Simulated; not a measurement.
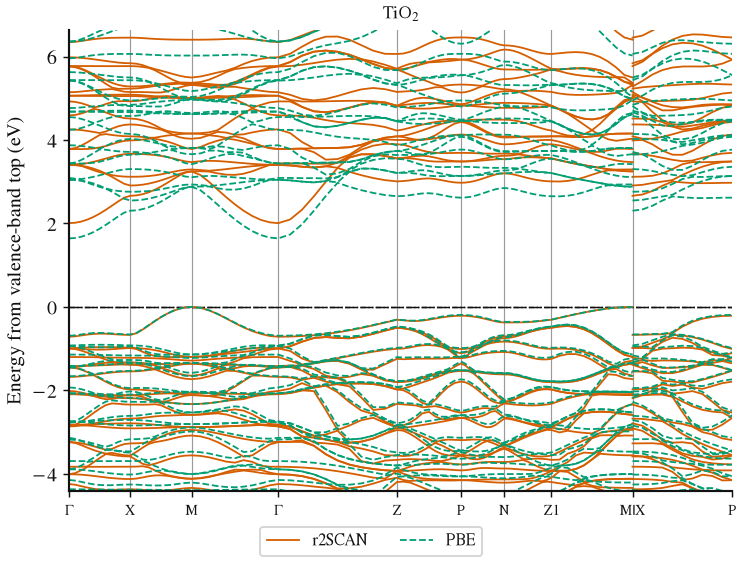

Band structures of TiO2, space group I4/m, 12 atoms in the primitive cell (a = 8.702 Å, c = 3.775 Å (tetragonal axes)), by two methods on the same cell. Each is counted from its own valence-band top.

Q: How do the methods compare?

A: r2SCAN gives a gap of 2.01 eV along the path and PBE gives a gap of 1.64 eV along the path. Over the top 3 filled bands the two differ by 0.03 eV on average.

Settings. r2SCAN: built-in PAW, no spin polarisation, no spin-orbit coupling, 8×8×8 k mesh, 500 eV cutoff, Fermi-Dirac smearing of 0.05 eV. PBE: built-in PAW, no spin polarisation, no spin-orbit coupling, 8×8×8 k mesh, 420 eV cutoff, Fermi-Dirac smearing of 0.05 eV.

In reduced coordinates of the cell that was run, X is (0, 0, 0.5), M is (−0.5, 0.5, 0.5), Z is (0.297, 0.297, −0.297), P is (0.25, 0.25, 0.25), N is (0, 0.5, 0) and Z1 is (−0.297, 0.703, 0.297). Bands are joined in order of energy. LDA, GGA and most meta-GGA functionals understate gaps. The usual form of TiO2 is rutile or anatase. r2SCAN: the PAW data sets were made with another functional.

Wall times with 12 atoms in the input: PBE band structure, 24 s; r2SCAN band structure, 41 s. They ran on 4 threads of Arm Neoverse V2. The times give a sense of scale, and aren't a controlled comparison. The hosts were shared, and the program was a development build.
